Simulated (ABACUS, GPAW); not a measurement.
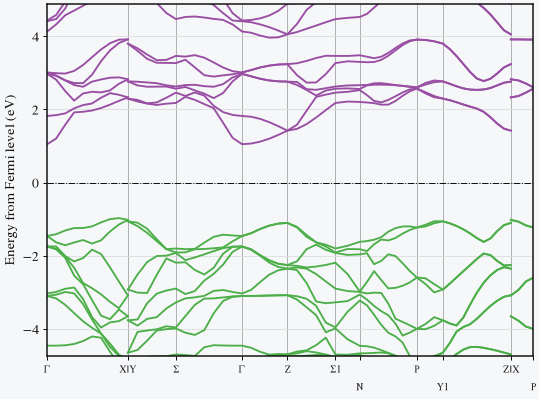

Band structure. Energies are counted from the Fermi level. The path has few k points, so lines between them are rough.

**Which system does the plot belong to?**
A. rocksalt PbS, space group Fm-3m (No. 225), 2 atoms in the primitive cell (cubic a = 5.931 Å); RPBE
B. SnSb, space group R-3m (No. 166), 2 atoms in the primitive cell (a = 4.307 Å, c = 10.721 Å (hexagonal axes)); BEEF-vdW+SOC
C. anatase TiO₂, space group I4_1/amd, 6 atoms in the primitive cell (a = 3.784 Å, c = 9.515 Å (tetragonal axes)); LDA

C. The bands leave a gap. The gap along this path is 2.02 eV and indirect, from the valence-band top between Γ and X to the conduction-band bottom at Γ; the smallest direct gap is 2.38 eV, between Γ and Z. At Y1 the top valence band lies only 0.09 eV lower. The top valence band spans 0.9 eV and the lowest conduction band 1.5 eV. The direct gaps are 2.51 eV at Γ, 2.52 eV at Z and 3.98 eV at Σ1. A body-centred tetragonal lattice: the path Γ–X|Y–Σ–Γ–Z–Σ1–N–P–Y1–Z|X–P runs through the special points of its Brillouin zone.

GPAW 26.7.0; LDA, the program's PAW data sets (release 1.2.1) made for this functional, no spin polarisation, no spin-orbit coupling, 6×6×6 k mesh, 800 eV cutoff.

LDA, GGA and most meta-GGA functionals understate gaps. The cell is at −6 GPa in this functional. The cell was derived from a database entry in an earlier step, so it needn't be the measured one. In reduced coordinates of the cell that was run, X is (−0.5, 0.5, 0), Y is (−0.5, 0.5, −0.079), Σ is (−0.29, 0.29, −0.29), Z is (0.5, 0.5, −0.5), Σ1 is (0.29, 0.71, −0.71), N is (0, 0.5, −0.5), P is (−0.25, 0.75, −0.25) and Y1 is (0.079, 0.921, −0.5).

Run times: BEEF-vdW band structure in GPAW (2 atoms), 86 s on one thread; LDA band structure in GPAW (6 atoms), 4 min on one thread. Each time covers all that its run computed. The hosts were shared with other jobs, which can slow a run.
